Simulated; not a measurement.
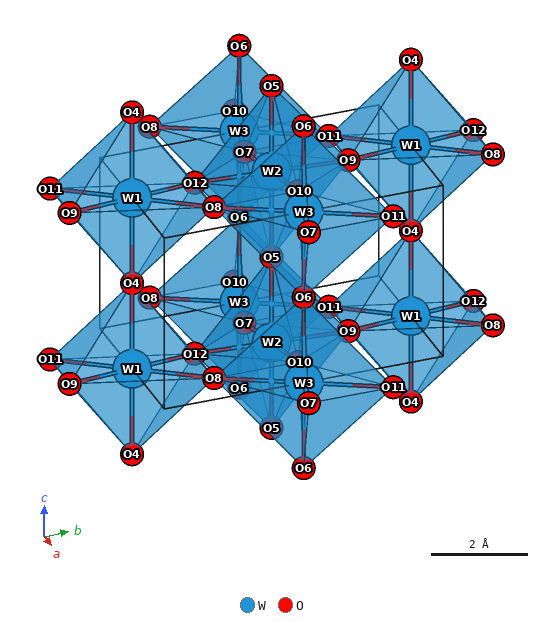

Fig. 1: The input geometry of the first run (polyhedral view of the cell of the calculation, seen slightly off an axis; polyhedra are completed across the faces of the cell; atoms are numbered from 1 in the order of the input).

# WO3: a changed input and its effect

System: WO3 (12 atoms in the cell).
Method of the first run: DFT PBE, scalar-relativistic, plane waves, PAW, PAW set soft_1, no spin polarisation.

The structure derives from an entry of the Crystallography Open Database. Text and figures count atoms from 1; the logs count them from 0 in places.

Input file, the first run:
```yaml
crystal:
  lattice:
    - [7.6106625275, 0.0, 0.0]
    - [-3.8053312638, 6.5910270884, 0.0]
    - [0.0, 0.0, 3.658445477]
  atoms:
    - { symbol: W, position: [0.5, 0.0, 0.0] }
    - { symbol: W, position: [0.5, 0.5, 0.0] }
    - { symbol: W, position: [0.0, 0.5, 0.0] }
    - { symbol: O, position: [0.5, 0.0, 0.5] }
    - { symbol: O, position: [0.5, 0.5, 0.5] }
    - { symbol: O, position: [0.0, 0.5, 0.5] }
    - { symbol: O, position: [0.2323485424, 0.4646970848, 0.0] }
    - { symbol: O, position: [0.7676514576, 0.2323485424, 0.0] }
    - { symbol: O, position: [0.5353029152, 0.7676514576, 0.0] }
    - { symbol: O, position: [0.7676514576, 0.5353029152, 0.0] }
    - { symbol: O, position: [0.2323485424, 0.7676514576, 0.0] }
    - { symbol: O, position: [0.4646970848, 0.2323485424, 0.0] }
basis:
  ecutwfc: 520.0
kpoints:
  mp_grid: { grid: [6, 6, 8] }
hamiltonian:
  xc: pbe
  pseudopotentials: { kind: paw, paw: { folder: soft_1 } }
scf:
  occupations: { method: gaussian, width: 0.05 }
output:
  forces: true
  stress: true
  eigenvalues: true
```

Launched with:
```bash
dft run input.yaml --threads 4 --pin off --max-ram 8192MiB --backend cpu --events-out ev --progress --plain --runs-dir out
```

Hardware: 4 threads of Arm Neoverse V2, 24 GiB of memory available, shared host.

Output, shortened to warnings, some set-up lines, iterations and results (the first run):
```
Basis set: ecut = 520 eV, 4915 PW (Γ), exchange–correlation on 120×120×60 points (8 copies of the dense FFT grid, shifted against one another)
Symmetry: 24 space group operations
k-points: 35 of 288
Initial density: superposition of atomic densities (chi_scale 0.1, normalization cell, long waves kept (reshape's long-wave potential 0.00 eV rms))
[...]
SCF iter   1: F=—  HF=-36272.016470 eV  |F-HF|=—  |Δ(HF+E_count)|=         —  Δρ=1.30e-1  dr2=3.03e1  ethr=3.10e-3  ⟨swp⟩=5.8  Hψ=7474  notcnv=0  defer=9
SCF iter   2: F=—  HF=-36266.295592 eV  |F-HF|=—  |Δ(HF+E_count)|=    5.72e0  Δρ=6.19e-2  dr2=4.75e0  ethr=3.10e-3  ⟨swp⟩=3.5  Hψ=5473  notcnv=0  defer=129
SCF iter   3: F=—  HF=-36265.534648 eV  |F-HF|=—  |Δ(HF+E_count)|=   7.61e-1  Δρ=1.38e-2  dr2=2.52e-1  ethr=3.10e-3  ⟨swp⟩=2.1  Hψ=3611  notcnv=0  defer=129
SCF iter   4: F=—  HF=-36265.565034 eV  |F-HF|=—  |Δ(HF+E_count)|=   3.04e-2  Δρ=1.18e-2  dr2=2.39e-1  ethr=2.62e-4  ⟨swp⟩=2.0  Hψ=3540  notcnv=0  defer=36
SCF iter   5: F=—  HF=-36265.516731 eV  |F-HF|=—  |Δ(HF+E_count)|=   4.83e-2  Δρ=1.94e-3  dr2=7.54e-3  ethr=2.49e-4  ⟨swp⟩=2.0  Hψ=3460  notcnv=0  defer=94
SCF iter   6: F=—  HF=-36265.515392 eV  |F-HF|=—  |Δ(HF+E_count)|=   1.34e-3  Δρ=5.00e-4  dr2=2.23e-4  ethr=7.85e-6  ⟨swp⟩=2.2  Hψ=2731  notcnv=0  defer=94
SCF iter   7: F=—  HF=-36265.515513 eV  |F-HF|=—  |Δ(HF+E_count)|=   1.21e-4  Δρ=1.48e-4  dr2=5.61e-5  ethr=2.32e-7  ⟨swp⟩=2.0  Hψ=3219  notcnv=0  defer=94
SCF iter   8: F=—  HF=-36265.515124 eV  |F-HF|=—  |Δ(HF+E_count)|=   3.89e-4  Δρ=4.58e-5  dr2=5.22e-6  ethr=5.85e-8  ⟨swp⟩=2.0  Hψ=2380  notcnv=0  defer=94
SCF iter   9: F=-36265.515123 eV  HF=-36265.515123 eV  |F-HF|=1.34e-8  |Δ(HF+E_count)|=   1.01e-6  Δρ=3.16e-6  dr2=1.93e-8  ethr=1.04e-10  ⟨swp⟩=9.1  Hψ=10502  notcnv=0
SCF 1 converged in 9 iterations: F = -36265.515123 eV  dr2 = 1.93e-8
SCF converged after 9 iterations
Free energy (F): -36265.515123 eV
Harris-Foulkes:  -36265.515123 eV  (|F-HF|=1.34e-8)
Internal energy: -36265.515123 eV  (E = F + TS)
E sigma→0 (E₀):  -36265.515123 eV
Fermi energy:    5.090934 eV
--- Per-component energies (eV) ---
  E_band       = -1177.608395
  E_kinetic    = 2768.685827
  E_local      = -11075.822986  (includes V_loc(G=0)·N_el)
  E_nonlocal   = 399.867367
  E_hartree    = 4555.960639
  E_xc         = -1438.427953
  E_vxc        = -1503.730054  (∫ρ·V_xc dr)
  E_paw        = -27199.412647  (= ΣΔE_a)
  E_vpaw       = -878.538134  (= ΣTr[D̂ρ^β])
  E_aug_tail   = 0.002045  (compensation charges beyond the density's cutoff)
  E_ewald      = -4276.367416
  E_smearing   = -0.000000  (= −TS)
  E_closure    = -0.000000  (closes the sum)
  Σ components = -36265.515123   (vs F -36265.515123, Δ=0.00e0)
--- Forces (eV/Å), atoms counted from 1 ---
  atom   1  W      0.00000000     0.00000000     0.00000000
  atom   2  W     -0.00000000     0.00000000     0.00000000
  atom   3  W      0.00000000     0.00000000     0.00000000
  atom   4  O     -0.00000000     0.00000000     0.00000000
  atom   5  O      0.00000000     0.00000000     0.00000000
  atom   6  O      0.00000000     0.00000000     0.00000000
  atom   7  O      0.00000000    -3.13165452     0.00000000
  atom   8  O      2.71209237    -1.56582726     0.00000000
  atom   9  O      2.71209237     1.56582726     0.00000000
  atom  10  O     -0.00000000     3.13165452     0.00000000
  atom  11  O     -2.71209237     1.56582726     0.00000000
  atom  12  O     -2.71209237    -1.56582726     0.00000000
  max |Σ_I F_I| component: 1.11e-15 eV/Å
--- Stress (GPa, compression-positive) ---
        3.758963      -0.000000       0.000000
        0.000000       3.758963       0.000000
        0.000000       0.000000      29.456195
  P = ⅓ Tr σ = 12.3247 GPa (123.247 kbar)
```

For the second run the input was changed thus:
```diff
-    - [7.6106625275, 0.0, 0.0]
-    - [-3.8053312638, 6.5910270884, 0.0]
-    - [0.0, 0.0, 3.658445477]
+    - [7.5245161486, 0.0, 0.0]
+    - [-3.7622580743, 6.5164221358, 0.0]
+    - [0.0, 0.0, 3.7426943323]
-    - { symbol: O, position: [0.2323485424, 0.4646970848, 0.0] }
-    - { symbol: O, position: [0.7676514576, 0.2323485424, 0.0] }
-    - { symbol: O, position: [0.5353029152, 0.7676514576, 0.0] }
-    - { symbol: O, position: [0.7676514576, 0.5353029152, 0.0] }
-    - { symbol: O, position: [0.2323485424, 0.7676514576, 0.0] }
-    - { symbol: O, position: [0.4646970848, 0.2323485424, 0.0] }
-basis:
-  ecutwfc: 520.0
+    - { symbol: O, position: [0.2100444229, 0.4200888458, 0.0] }
+    - { symbol: O, position: [0.7899555771, 0.2100444229, 0.0] }
+    - { symbol: O, position: [0.5799111542, 0.7899555771, 0.0] }
+    - { symbol: O, position: [0.7899555771, 0.5799111542, 0.0] }
+    - { symbol: O, position: [0.2100444229, 0.7899555771, 0.0] }
+    - { symbol: O, position: [0.4200888458, 0.2100444229, 0.0] }
+  convergence: { dr2_threshold: 1.0e-05 }
```

What does this change do to the results?

With the same functional and potentials, the second run lies 181.5 meV per atom lower (other lines of the input change too). The gap on the mesh goes from 0.79 to 0.68 eV. The pressure goes from 12.32 to −1.87 GPa. The largest force goes from 3.132 to 0.959 eV/Å. The SCF takes 8 iterations against 9. The plane waves at Γ go from 4915 to 3589. On the same kind of shared host the second run took about 0.69 times as long.

Output, shortened to warnings, some set-up lines, iterations and results (the second run):
```
Warning: scf.convergence.dr2_threshold = 1e-5 eV is looser than this run's default, which is 1e-7 eV or tighter. The error in the forces grows as the threshold's square root, so leave the key out unless less accurate forces are enough
Warning: output.stress: scf.convergence.dr2_threshold = 1e-5 eV is looser than the 1.2e-9 eV advised for a printed stress (1e-10 eV for each atom of the cell: 12). What an SCF threshold leaves in a stress goes as its square root, and in the free energy as the threshold itself, and one threshold admits the most on a small cell: of the crystals measured, under no hybrid functional and no lock of …
Basis set: ecut = 420 eV, 3589 PW (Γ), exchange–correlation on 108×108×54 points (8 copies of the dense FFT grid, shifted against one another)
Symmetry: 24 space group operations
k-points: 35 of 288
Initial density: superposition of atomic densities (chi_scale 0.1, normalization cell, long waves kept (reshape's long-wave potential 0.08 eV rms))
[...]
SCF iter   1: F=—  HF=-36273.629540 eV  |F-HF|=—  |Δ(HF+E_count)|=         —  Δρ=1.24e-1  dr2=2.87e1  ethr=3.10e-3  ⟨swp⟩=5.7  Hψ=7407  notcnv=0  defer=1
SCF iter   2: F=—  HF=-36268.399104 eV  |F-HF|=—  |Δ(HF+E_count)|=    5.23e0  Δρ=6.06e-2  dr2=4.45e0  ethr=3.10e-3  ⟨swp⟩=3.5  Hψ=5583  notcnv=0  defer=105
SCF iter   3: F=—  HF=-36267.734792 eV  |F-HF|=—  |Δ(HF+E_count)|=   6.64e-1  Δρ=1.39e-2  dr2=3.68e-1  ethr=3.10e-3  ⟨swp⟩=2.1  Hψ=3634  notcnv=0  defer=105
SCF iter   4: F=—  HF=-36267.714369 eV  |F-HF|=—  |Δ(HF+E_count)|=   2.04e-2  Δρ=5.12e-3  dr2=7.88e-2  ethr=3.83e-4  ⟨swp⟩=2.0  Hψ=3292  notcnv=0  defer=26
SCF iter   5: F=—  HF=-36267.695597 eV  |F-HF|=—  |Δ(HF+E_count)|=   1.88e-2  Δρ=1.45e-3  dr2=6.51e-3  ethr=8.21e-5  ⟨swp⟩=2.0  Hψ=3158  notcnv=0  defer=26
SCF iter   6: F=—  HF=-36267.693368 eV  |F-HF|=—  |Δ(HF+E_count)|=   2.23e-3  Δρ=4.92e-4  dr2=4.87e-4  ethr=6.79e-6  ⟨swp⟩=2.5  Hψ=3703  notcnv=0  defer=26
SCF iter   7: F=—  HF=-36267.693365 eV  |F-HF|=—  |Δ(HF+E_count)|=   2.79e-6  Δρ=1.64e-4  dr2=7.25e-5  ethr=5.08e-7  ⟨swp⟩=2.1  Hψ=2945  notcnv=0  defer=26
SCF iter   8: F=-36267.693349 eV  HF=-36267.693352 eV  |F-HF|=3.15e-6  |Δ(HF+E_count)|=   1.30e-5  Δρ=3.86e-5  dr2=3.91e-6  ethr=1.04e-8  ⟨swp⟩=6.8  Hψ=8580  notcnv=0
SCF 1 converged in 8 iterations: F = -36267.693349 eV  dr2 = 3.91e-6
SCF converged after 8 iterations
Free energy (F): -36267.693349 eV
Harris-Foulkes:  -36267.693352 eV  (|F-HF|=3.15e-6)
Internal energy: -36267.693349 eV  (E = F + TS)
E sigma→0 (E₀):  -36267.693349 eV
Fermi energy:    4.878553 eV
--- Per-component energies (eV) ---
  E_band       = -1187.997701
  E_kinetic    = 2746.105374
  E_local      = -9905.209898  (includes V_loc(G=0)·N_el)
  E_nonlocal   = 395.616939
  E_hartree    = 3972.535428
  E_xc         = -1433.379786
  E_vxc        = -1496.991888  (∫ρ·V_xc dr)
  E_paw        = -27194.740868  (= ΣΔE_a)
  E_vpaw       = -872.658852  (= ΣTr[D̂ρ^β])
  E_aug_tail   = 0.007302  (compensation charges beyond the density's cutoff)
  E_ewald      = -4848.627840
  E_smearing   = -0.000000  (= −TS)
  E_closure    = 0.000000  (closes the sum)
  Σ components = -36267.693349   (vs F -36267.693349, Δ=0.00e0)
--- Forces (eV/Å), atoms counted from 1 ---
  atom   1  W      0.00000000    -0.00000000     0.00000000
  atom   2  W      0.00000000     0.00000000     0.00000000
  atom   3  W      0.00000000    -0.00000000     0.00000000
  atom   4  O     -0.00000000    -0.00000000     0.00000000
  atom   5  O      0.00000000     0.00000000     0.00000000
  atom   6  O      0.00000000    -0.00000000     0.00000000
  atom   7  O      0.00000000     0.95888348     0.00000000
  atom   8  O     -0.83041745     0.47944174     0.00000000
  atom   9  O     -0.83041745    -0.47944174     0.00000000
  atom  10  O      0.00000000    -0.95888348     0.00000000
  atom  11  O      0.83041745    -0.47944174     0.00000000
  atom  12  O      0.83041745     0.47944174     0.00000000
  max |Σ_I F_I| component: 2.22e-16 eV/Å
--- Stress (GPa, compression-positive) ---
       -8.840269       0.000000       0.000000
        0.000000      -8.840269       0.000000
        0.000000       0.000000      12.073655
  P = ⅓ Tr σ = -1.8690 GPa (-18.690 kbar)
```

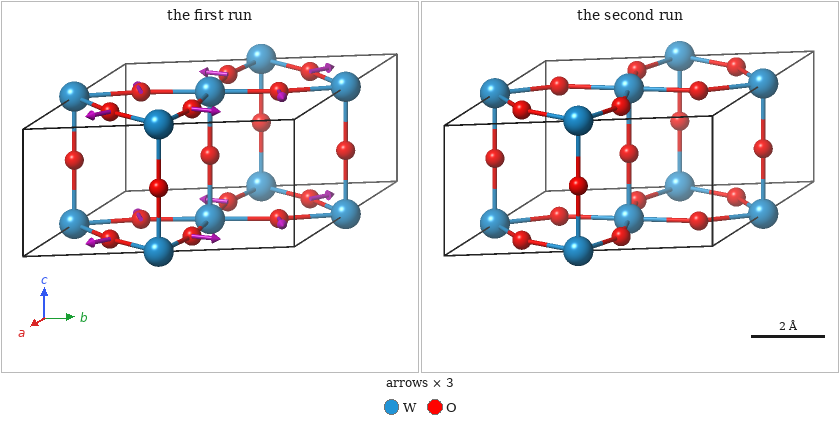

Fig. 2: The two input geometries at one scale (ball-and-stick view of the cell of the calculation, seen slightly off an axis). The pink arrows on the first give the shifts of the atoms relative to the cell, magnified 3 times. The largest moves relative to the cell, 0.29 Å, are those of O atoms. W stays in place. The drawn cell changes at constant volume: a = b 7.611 → 7.525 Å (−1.1 %), c 3.658 → 3.743 Å (+2.3 %). Among the contacts that change: O–W 1.829 → 1.871 Å, O–W 1.917 → 1.952 Å.

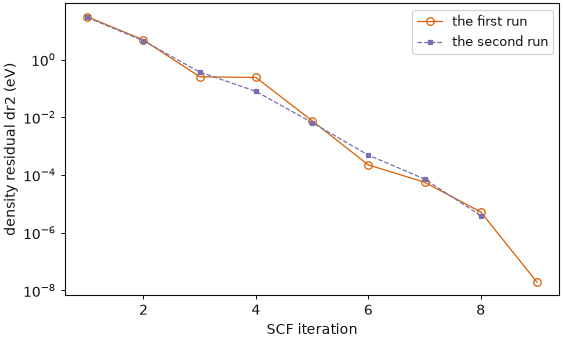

Fig. 3: Convergence of the two runs: density residual dr2 against the SCF iteration. The first run takes 9 iterations in all, and the second run takes 8.

The two runs side by side:

| quantity | the first run | the second run |
| --- | --- | --- |
| outcome | converged | converged |
| free energy per atom (eV) | −3022.1263 | −3022.3078 |
| gap on the mesh (eV) | 0.79 | 0.68 |
| pressure (GPa) | 12.32 | −1.87 |
| largest force (eV/Å) | 3.132 | 0.959 |
| SCF iterations | 9 | 8 |
| irreducible k-points | 35 | 35 |
| plane waves at Γ | 4915 | 3589 |
| wall time (shared host) | 10 s | 6.9 s |

For both runs: Spin–orbit coupling is left out, which matters for W. For the second run: These settings are looser than, or depart from, a standard set-up, so the numbers are not reference values for this system. Warnings: the SCF threshold is loose for the printed forces; the SCF threshold is looser than advised for the printed stress.
